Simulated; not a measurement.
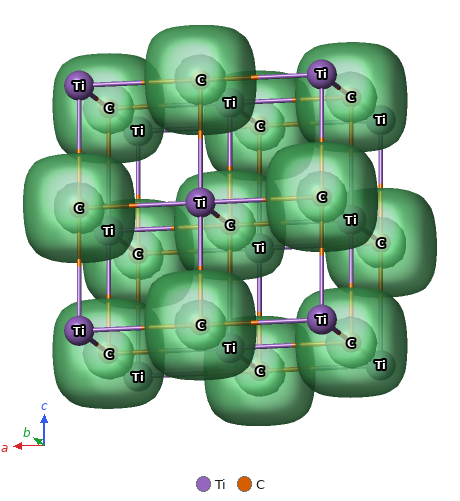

Figure. TiC. Isosurface of the ELF at 0.6 (green), seen at an oblique angle. Only the valence region is drawn (cores and ρ < 0.01 e/Å³ removed). Sticks mark near contacts.

Space group Fm-3m; a cell that goes back to a database of computed crystals (as listed there, or changed since), not necessarily the ambient phase; computed pressure about 2 GPa in this cell; computed without spin polarisation.

Level of theory: DFT PBEsol, scalar-relativistic, plane waves, PAW.

In a PAW calculation such maps are meaningful between the atoms, not at the nuclei.

### Identify the bonds, lone pairs and shells in this picture.

The surface consists of four regions wrapped around C (the valence shell of each), counted in one cell of 8 atoms. Regions shared between cells count once. Profiles from the grid: Ti–C (2.14 Å): the ELF peaks at about 0.80 in the valence shell of C, 0.7 Å from its nucleus, and is about 0.30 at the midpoint.

### Does the calculation give a band gap?

It is gapless in this calculation (a metal or semimetal).

Timing: the run behind this (2 atoms in its input) took 11 s (wall time) on one thread of Intel Xeon Platinum 8259CL (Skylake/Cascade Lake), with a peak memory of 0.41 GiB. Command: `dft run input.yaml --threads 1 --pin off --max-ram 2560MiB --backend cpu --events-out ev --progress --plain --runs-dir out`. The host was shared, and the program was a development build.
